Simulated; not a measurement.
**Al$_{11}$CrGa$_{12}$As$_{24}$ (charge +1): single-point calculation (part 2 of 2)**

Continued. System: Al$_{11}$CrGa$_{12}$As$_{24}$ (defect cell, 48 atoms in the cell, total charge +1). Method: DFT, PBE, plane waves, PAW, Ueff = 6 eV on Cr d, spin-polarised; cutoff 420 eV, 2×2×2 k-mesh, Gaussian smearing of 0.01 eV, collinear spins. The structure derives from a Materials Project entry.

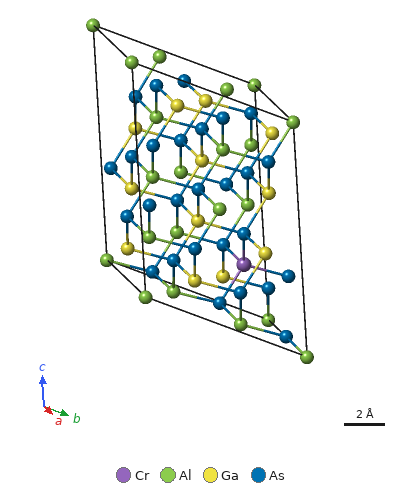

Fig. 1: The structure (ball-and-stick view of the cell of the calculation, seen slightly off an axis). An atom can appear more than once, as a periodic image.

## What the program printed, continued
```
--- Per-component energies (eV) ---
  E_band       = -7572.608091
  E_kinetic    = 4434.147675
  E_local      = -79551.432630  (includes V_loc(G=0)·N_el)
  E_nonlocal   = -10793.164527
  E_hartree    = 40544.012544
  E_xc         = -3284.866079
  E_vxc        = -3065.876980  (∫ρ·V_xc dr)
  E_hubbard    = 2.083292  (on-site DFT+U / exact-exchange correction)
  E_vhub       = -10.214128  (the Hubbard potential's part of the band-sum identity)
  E_paw        = -74263.932289  (= ΣΔE_a)
  E_vpaw       = 325.907928  (= ΣTr[D̂ρ^β])
  E_aug_tail   = -0.000896  (compensation charges beyond the density's cutoff)
  E_ewald      = -48342.468020
  E_smearing   = -0.000256  (= −TS)
  E_closure    = 0.000000  (closes the sum)
  E_deformation_potential = 13.053685  (in the stress; not in F)
  Σ components = -171255.621186   (vs F -171255.621186, Δ=0.00e0)
--- Forces (eV/Å), atoms counted from 1 ---
  atom   1  Cr    -0.00000000     0.03018137    -0.07378160
  atom   2  Al    -0.08823834     0.10580487    -0.08057706
  atom   3  Al    -0.03236566    -0.12005612    -0.07002762
  atom   4  Al     0.03236566    -0.12005612    -0.07002762
  atom   5  Al     0.00234530    -0.00237813    -0.01197195
  atom   6  Al    -0.00000000     0.00955849    -0.01530479
  atom   7  Al    -0.00000000     0.00818920    -0.01009196
  atom   8  Al     0.08823834     0.10580487    -0.08057706
  atom   9  Al     0.00000000    -0.00459772    -0.01220488
  atom  10  Al    -0.00234530    -0.00237813    -0.01197195
  atom  11  Al     0.12144343     0.04528488    -0.07584595
  atom  12  Al    -0.12144343     0.04528488    -0.07584595
  atom  13  Ga     0.00000000    -0.10645223    -0.00270210
  atom  14  Ga     0.00089709     0.01231814     0.00714405
  atom  15  Ga    -0.00975459     0.00985988     0.00797956
  atom  16  Ga     0.00975459     0.00985988     0.00797956
  atom  17  Ga     0.01481160     0.00787293     0.15669105
  atom  18  Ga    -0.00000000     0.01317423     0.02234638
  atom  19  Ga    -0.00000000     0.00387129     0.01236785
  atom  20  Ga    -0.00089709     0.01231814     0.00714405
  atom  21  Ga     0.00000000    -0.01254069     0.14776307
  atom  22  Ga    -0.01481160     0.00787293     0.15669105
  atom  23  Ga     0.10361807     0.05987587     0.00173383
  atom  24  Ga    -0.10361807     0.05987587     0.00173383
  atom  25  As    -0.00000000     0.00416253    -0.01196737
  atom  26  As     0.00633950     0.01158986    -0.01909349
  atom  27  As     0.00111802    -0.01921975    -0.00076806
  atom  28  As    -0.00111802    -0.01921975    -0.00076806
  atom  29  As    -0.00832347    -0.00118110     0.01403940
  atom  30  As     0.00000000    -0.03794694    -0.02763650
  atom  31  As     0.00000000    -0.01118765    -0.00376804
  atom  32  As    -0.00633950     0.01158986    -0.01909349
  atom  33  As     0.00000000    -0.00201959     1.26469610
  atom  34  As     0.00832347    -0.00118110     0.01403940
  atom  35  As     0.00131021    -0.00701944    -0.02132478
  atom  36  As    -0.00131021    -0.00701944    -0.02132478
  atom  37  As    -0.00000000     0.01618389     0.02856589
  atom  38  As    -0.02124249    -0.03106660     0.00443161
  atom  39  As     0.01102077    -0.01354357     0.01385913
  atom  40  As    -0.01102077    -0.01354357     0.01385913
  atom  41  As     1.04720864     0.59029961    -0.40487492
  atom  42  As     0.00000000    -0.01972555    -0.00332700
  atom  43  As    -0.00000000     0.00652020     0.01449352
  atom  44  As     0.02124249    -0.03106660     0.00443161
  atom  45  As     0.00000000    -1.20980759    -0.41577465
  atom  46  As    -1.04720864     0.59029961    -0.40487492
  atom  47  As    -0.00179894     0.00778105     0.02176759
  atom  48  As     0.00179894     0.00778105     0.02176759
  max |Σ_I F_I| component: 8.04e-6 eV/Å
--- Band table (eV; the first three rows and the last of 8) ---
  k-point 0 ↑: bands = ["-65.2946", "-36.7143", "-36.7043", "-36.6963", "-28.0893", "-28.0892", "-28.0693", "-28.0683", "-28.0668", "-28.0412", ... 130 levels left out ..., "-7.6771", "-7.6750", "-7.6729", "-7.6727", "-7.6698", "-7.6684", "-7.6663", "-7.6658", "-7.6635", "-7.6634", "-7.6628", "-7.6619", "-7.6561", "-7.6557", "-7.6539", "-7.6533", "-7.6488", "-7.6486", "-7.6470", "-7.6461", "-7.6282", "-7.6266", "-7.6263", "-7.6250", "-7.6228", "-7.6220", "-7.6199", "-7.6198", "-7.6185",
      "-7.6184", "-7.6167", "-7.6158", "-7.6148", "-7.6145", "-7.6138", "-7.6127", "-7.6089", "-7.6077", "-7.6073", "-7.6064", "-7.6034", "-7.6027", "-7.6024", "-7.6016", "-4.7628", "-4.7372", "-4.6722", "-4.6251", "-3.9372", "-3.9149", "-3.8246", "-3.7947", "-3.7239", "-3.7135", "-3.6980", "-3.6929", "-3.6608", "-3.6337", "-3.6062", "-3.5640", "-3.4402", "-3.3977", "-3.2884", "-3.2774", "-3.1333", "-3.1256", "-3.1085", "-3.0940", "0.7133",
      "0.7167", "0.9448", "0.9537", "0.9565", "0.9905", "1.0673", "1.1011", "1.4657", "1.4916", "1.5179", "1.5911", "1.7227", "1.8212", "1.8872", "1.9053", "1.9110", "2.0135", "2.0269", "2.6105", "2.6825", "2.7942", "3.1388", "3.2702", "3.3473", "3.7283", "3.7583", "3.8247", "3.8790", "3.9201", "3.9681", "4.0476", "4.0907", "4.1051", "4.1252", "4.1393", "4.1526", "4.2169", "4.2254", "4.2737", "4.2750",
      "4.4340", "4.4907", "4.5333", "4.5542", "4.5809", "4.6343", "4.7189", "4.7260", "4.7960", "4.8462", "4.9663", "4.9928", "5.0325", "5.0438", "5.0938", "5.1425", "5.1921", "5.2656", "5.2846", "5.3557", "5.4623", "5.5412", "5.7639", "5.7925", "5.8195", "5.8320", "5.9056", "5.9205", "5.9939", "6.0236", "6.0562", "6.1819", "6.3104", "6.8107", "6.9326", "7.0151", "8.7671", "8.8571", "9.1725", "9.1968",
      "9.2253", "9.2695", "9.3221", "9.4444", "9.5061", "9.5380", "9.5590", "9.6647", "9.7766", "9.8081", "9.8918", "9.9410", "9.9759", "9.9833", "10.0710", "10.0998", "10.1209", "10.1533", "10.2429", "10.2701", "10.2866", "10.4191", "10.4354", "10.6109", "10.6980", "10.8176", "10.9284", "10.9884", "10.9896", "11.0269", "11.0630", "11.1818", "11.2688", "11.3500", "11.3779", "11.4097", "11.4331", "11.5057", "11.5470", "11.5684",
      "11.5923", "11.6751", "11.7106", "11.8214", "11.8515", "12.0240", "12.0651", "12.1149", "12.1414", "12.2288", "12.2402"]
  k-point 1 ↑: bands = ["-65.2946", "-36.7143", "-36.7043", "-36.6963", "-28.0893", "-28.0892", "-28.0693", "-28.0683", "-28.0668", "-28.0412", ... 130 levels left out ..., "-7.6773", "-7.6753", "-7.6729", "-7.6724", "-7.6697", "-7.6682", "-7.6664", "-7.6661", "-7.6658", "-7.6643", "-7.6595", "-7.6589", "-7.6571", "-7.6566", "-7.6542", "-7.6532", "-7.6488", "-7.6486", "-7.6468", "-7.6460", "-7.6282", "-7.6267", "-7.6266", "-7.6250", "-7.6225", "-7.6220", "-7.6199", "-7.6194", "-7.6188",
      "-7.6179", "-7.6164", "-7.6159", "-7.6151", "-7.6144", "-7.6140", "-7.6134", "-7.6090", "-7.6076", "-7.6075", "-7.6067", "-7.6034", "-7.6024", "-7.6023", "-7.6014", "-4.9817", "-4.5418", "-4.4631", "-4.4403", "-4.2433", "-4.1294", "-4.1196", "-3.8003", "-3.7632", "-3.7517", "-3.6421", "-3.6267", "-3.5734", "-3.5463", "-3.5027", "-3.4211", "-3.3867", "-3.3044", "-3.2938", "-3.2680", "-3.2217", "-3.2024", "-3.0990", "-3.0721", "0.6344",
      "0.7335", "0.7358", "0.9115", "0.9470", "0.9544", "1.0852", "1.2052", "1.2466", "1.4618", "1.4994", "1.6062", "1.7292", "1.7566", "1.8311", "1.9343", "2.2670", "2.4149", "2.5295", "2.6308", "2.6811", "2.7386", "3.0297", "3.2865", "3.3273", "3.5362", "3.5592", "3.6848", "3.7399", "3.7610", "3.8472", "3.8894", "3.9014", "3.9808", "3.9940", "4.0590", "4.1085", "4.1791", "4.1940", "4.2855", "4.4169",
      "4.4339", "4.7233", "4.7330", "4.7470", "4.7587", "4.7986", "4.8581", "4.8753", "4.9041", "4.9564", "5.0158", "5.0373", "5.0612", "5.0989", "5.1439", "5.1821", "5.2178", "5.2346", "5.2726", "5.3197", "5.3359", "5.4449", "5.5260", "5.5364", "5.6467", "5.6844", "5.7577", "5.8392", "6.0156", "6.1030", "6.2434", "6.2774", "6.4850", "6.7266", "7.0319", "7.2275", "8.7292", "8.7676", "8.7724", "8.9130",
      "9.0571", "9.2191", "9.2496", "9.4913", "9.5108", "9.5394", "9.5530", "9.6149", "9.7387", "9.7597", "9.7666", "9.8481", "9.9119", "10.0145", "10.1971", "10.2717", "10.3167", "10.4244", "10.4577", "10.6469", "10.6690", "10.7229", "10.7601", "10.7712", "10.8399", "10.9524", "11.0003", "11.0297", "11.0702", "11.1045", "11.1505", "11.1771", "11.2113", "11.2847", "11.2929", "11.3225", "11.3330", "11.3613", "11.4160", "11.5244",
      "11.6050", "11.6701", "11.7324", "11.8416", "12.0053", "12.0158", "12.0737", "12.0878", "12.1346", "12.1587", "12.2214"]
  k-point 2 ↑: bands = ["-65.2946", "-36.7143", "-36.7043", "-36.6963", "-28.0893", "-28.0892", "-28.0693", "-28.0683", "-28.0668", "-28.0412", ... 130 levels left out ..., "-7.6764", "-7.6753", "-7.6724", "-7.6722", "-7.6688", "-7.6685", "-7.6680", "-7.6672", "-7.6657", "-7.6609", "-7.6590", "-7.6585", "-7.6574", "-7.6557", "-7.6555", "-7.6519", "-7.6493", "-7.6492", "-7.6465", "-7.6465", "-7.6284", "-7.6265", "-7.6258", "-7.6243", "-7.6240", "-7.6219", "-7.6211", "-7.6186", "-7.6176",
      "-7.6173", "-7.6167", "-7.6162", "-7.6158", "-7.6143", "-7.6142", "-7.6131", "-7.6094", "-7.6091", "-7.6054", "-7.6048", "-7.6046", "-7.6043", "-7.6024", "-7.6008", "-5.0205", "-4.5763", "-4.3911", "-4.3450", "-4.3071", "-3.9832", "-3.9717", "-3.9514", "-3.9090", "-3.8721", "-3.7518", "-3.6303", "-3.4934", "-3.4786", "-3.4304", "-3.3335", "-3.3277", "-3.3038", "-3.2918", "-3.2526", "-3.2390", "-3.2143", "-3.2057", "-3.1640", "0.7327",
      "0.7582", "0.7608", "1.0032", "1.0079", "1.1053", "1.1063", "1.3163", "1.4407", "1.4695", "1.5315", "1.6105", "1.7131", "1.7221", "1.7365", "1.7795", "2.0556", "2.2396", "2.5186", "2.5863", "2.6067", "2.7461", "2.9512", "3.1160", "3.3452", "3.3937", "3.4370", "3.5178", "3.5534", "3.6244", "3.6311", "3.6788", "3.7573", "3.8933", "3.9335", "4.0328", "4.0941", "4.2048", "4.2458", "4.4066", "4.5006",
      "4.5901", "4.6277", "4.6718", "4.7059", "4.7687", "4.8633", "4.9051", "4.9974", "5.0289", "5.0421", "5.1096", "5.1491", "5.1549", "5.2275", "5.2683", "5.3115", "5.3710", "5.4060", "5.4441", "5.4968", "5.5349", "5.5634", "5.6386", "5.7499", "5.8023", "5.8192", "5.8598", "5.8919", "5.9588", "6.1421", "6.2143", "6.4269", "6.5361", "6.8964", "7.0847", "7.1887", "8.2109", "8.6609", "8.7270", "8.7442",
      "8.7833", "9.1048", "9.1304", "9.1369", "9.1886", "9.2298", "9.3945", "9.3964", "9.5077", "9.6265", "9.6577", "9.7125", "9.7532", "9.7822", "9.8030", "9.9046", "9.9500", "9.9756", "10.1029", "10.3156", "10.3695", "10.5507", "10.6302", "10.6566", "10.8070", "10.8631", "10.8967", "10.9865", "11.1759", "11.1823", "11.2523", "11.2655", "11.3195", "11.3393", "11.4039", "11.5026", "11.5911", "11.6266", "11.6646", "11.7004",
      "11.7444", "11.8150", "11.8617", "11.9375", "11.9490", "12.0490", "12.1120", "12.1578", "12.2845", "12.2901", "12.4391"]
  k-point 3 ↓: bands = ["-61.4607", "-32.9461", "-32.9227", "-32.9041", "-28.1220", "-28.1172", "-28.1161", "-28.1090", "-28.1086", "-28.0494", ... 130 levels left out ..., "-7.6789", "-7.6776", "-7.6773", "-7.6744", "-7.6726", "-7.6710", "-7.6692", "-7.6691", "-7.6670", "-7.6659", "-7.6611", "-7.6605", "-7.6582", "-7.6573", "-7.6562", "-7.6551", "-7.6510", "-7.6507", "-7.6479", "-7.6476", "-7.6298", "-7.6277", "-7.6270", "-7.6252", "-7.6250", "-7.6235", "-7.6228", "-7.6199", "-7.6196",
      "-7.6184", "-7.6177", "-7.6172", "-7.6166", "-7.6151", "-7.6151", "-7.6137", "-7.6101", "-7.6095", "-7.6063", "-7.6055", "-7.6052", "-7.6050", "-7.6029", "-7.6016", "-5.0630", "-4.6430", "-4.3972", "-4.3876", "-4.3014", "-4.0576", "-4.0014", "-3.9970", "-3.9366", "-3.8192", "-3.7977", "-3.6687", "-3.6617", "-3.6276", "-3.4818", "-3.4814", "-3.4166", "-3.3549", "-3.3409", "-3.2762", "-3.2551", "-3.2496", "-3.1298", "-3.1292", "0.8016",
      "0.8020", "0.8411", "0.8425", "1.0318", "1.0554", "1.0663", "1.0893", "1.1554", "1.5463", "1.5684", "1.6987", "1.7185", "1.7225", "1.7319", "2.0346", "2.3506", "2.3664", "2.5823", "2.6431", "2.7149", "3.1535", "3.3649", "3.4924", "3.5185", "3.6546", "3.6960", "3.7033", "3.7881", "3.8148", "3.9351", "4.0257", "4.0585", "4.1492", "4.2179", "4.2620", "4.4159", "4.4842", "4.5605", "4.6997", "4.7694",
      "4.7968", "4.8620", "4.9132", "4.9232", "4.9403", "4.9655", "4.9957", "5.0103", "5.0868", "5.1399", "5.1508", "5.1990", "5.3055", "5.3838", "5.4107", "5.5786", "5.6042", "5.6310", "5.6642", "5.6661", "5.6904", "5.7261", "5.7596", "5.8545", "5.8719", "6.0143", "6.0754", "6.1096", "6.4525", "6.4871", "6.5406", "8.3761", "8.7448", "8.7797", "8.7828", "8.8341", "9.0152", "9.0239", "9.1824", "9.2325",
      "9.3702", "9.3884", "9.3943", "9.4264", "9.4632", "9.4909", "9.5270", "9.5334", "9.6209", "9.6489", "9.6748", "9.8870", "9.9055", "9.9445", "9.9634", "10.1386", "10.1432", "10.4955", "10.6301", "10.8634", "10.9757", "10.9921", "11.0529", "11.0633", "11.1774", "11.1913", "11.2052", "11.3171", "11.3309", "11.3860", "11.3895", "11.4385", "11.4736", "11.4887", "11.5688", "11.5903", "11.6507", "11.6848", "11.7560", "11.8588",
      "11.8965", "11.9725", "12.0301", "12.0319", "12.0940", "12.2580", "12.2940", "12.3235", "12.3801", "12.3858", "12.4545"]
Occupation matrices written to [file]
```

## Results in brief

```tsv
quantity	value
outcome	converged
electrons treated	562
free energy	−171255.6212 eV
Fermi energy	6.714 eV
gap on the k-point mesh	0.03 eV
net moment of the cell	2.02 μB
integrated absolute moment	6.29 μB
largest force (length of the vector)	1.279 eV/Å
hardware	4 threads of Intel Xeon (Granite Rapids), 192 GiB of memory available, shared host
wall time	1.7 min (CPU time 6.3 min)
peak memory	7.6 GiB
```

## Remarks

Settings noted for this run: hamiltonian.hubbard set to {"sites": [{"species": "Cr", "l": "d", "u_eff": 6.0}], "double_counting": "fll"}. The cell is charged and computed with a neutralising background, so its energy and pressure depend on the cell and aren't those of a real crystal.
